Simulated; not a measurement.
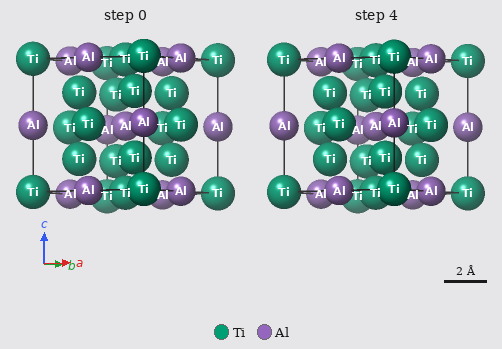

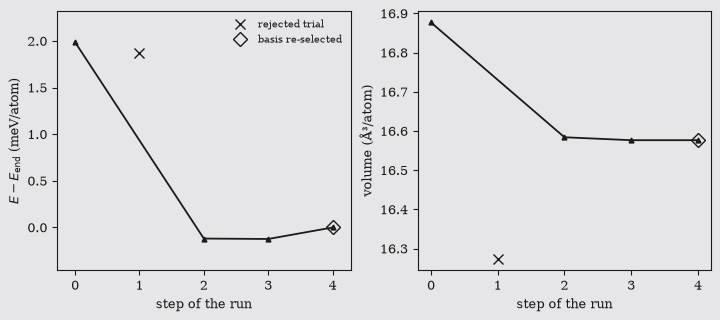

First and last geometry of a relaxation of crystalline Ti₃Al (built on the database_225 type), with the history of the run. A spheres-only model of the conventional cell (4 times the calculation's cell), seen from a free direction. Lengths and directions refer to the drawn axes.

Case: structure listed in a database for this formula (Fm-3m, No. 225).

These are results of an electronic-structure code, DFT r2SCAN, scalar-relativistic, plane waves, PAW, not measurements.

Input file:
```yaml
crystal:
  lattice:
    - [0.0, 3.231781, 3.231781]
    - [3.231781, 0.0, 3.231781]
    - [3.231781, 3.231781, 0.0]
  atoms:
    - { symbol: Ti, position: [0.75, 0.75, 0.75] }
    - { symbol: Ti, position: [0.25, 0.25, 0.25] }
    - { symbol: Ti, position: [0.0, 0.0, 0.0] }
    - { symbol: Al, position: [0.5, 0.5, 0.5] }
basis:
  ecutwfc: 500
kpoints:
  mp_grid: { grid: [12, 12, 12] }
hamiltonian:
  xc: r2scan
scf:
  occupations: { method: gaussian, width: 0.1 }
output:
  forces: true
  stress: true
  eigenvalues: true
relax:
  adjacent_minimum: "off"
  f_tol: 0.01
  max_steps: 80
  cell: { stress_tol: 0.05 }
```

Launched with:
```bash
dft run input.yaml --threads 1 --pin off --max-ram 2560MiB --backend cpu --events-out ev --progress --plain --runs-dir out
```

**What do the curves and the structures tell?**

It converged. No atom moves by more than 0.005 Å relative to the cell. The drawn cell changes as follows: a = b = c 6.464 → 6.425 Å (−0.6 %); the volume changes by −1.8 %. Near-neighbour distances that change, for instance: Ti1–Ti3 2.799 → 2.782 Å, Ti1–Al4 2.799 → 2.782 Å. The space group stays Fm-3m (No. 225). The energy falls by 2.0 meV per atom in 2 accepted moves (4 points after the start). All forces vanish by symmetry, so only the cell relaxes. The pressure goes from −2.08 to −0.01 GPa. The line search rejected the trial step at point 1 of the run, counted from 0. At 1 point the geometry stayed and the basis and grid were re-selected for the new cell (energy shift of 0.1 meV per atom at most each time). Cost: 35 s on 1 thread of Intel(R) Xeon(R) 6975P-C (Granite Rapids), with other jobs on the host, peak memory 0.68 GiB.
